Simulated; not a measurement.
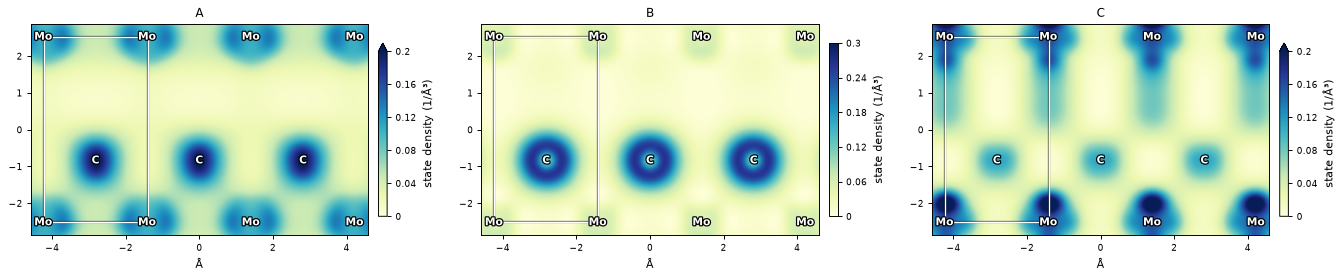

MoC: densities of the states in three energy windows, on the (110) plane of the conventional cell.

Space group P-6m2. The cell comes from a database of computed structures, not from a measurement.

All numbers below come from DFT PBE, scalar-relativistic, plane waves, PAW.

Core electrons are frozen (PAW), so the fields are smoothed inside the atomic spheres.

Q: The windows, about the Fermi level, are −13.3 to −9.9 eV, −4.8 to −2.4 eV and −1.2 to 0.0 eV. Which panel shows which?

A: Panel A: −4.8 to −2.4 eV, the middle third of the occupied valence band, mainly Mo 4d (50 %) and C 2p (45 %).
Panel B: −13.3 to −9.9 eV, a separate group of bands, mainly C 2s (55 %), Mo 4d (25 %) and Mo 5s (10 %).
Panel C: −1.2 to 0.0 eV, the filled states just under the Fermi level, mainly Mo 4d (75 %) and C 2p (25 %).
The characters are Löwdin shares on a minimal set of atomic orbitals.

Run time: 5 s on 1 thread of Intel(R) Xeon(R) Platinum 8259CL CPU @ 2.50GHz (Skylake/Cascade Lake), with other jobs on the host, peak memory 0.41 GiB.
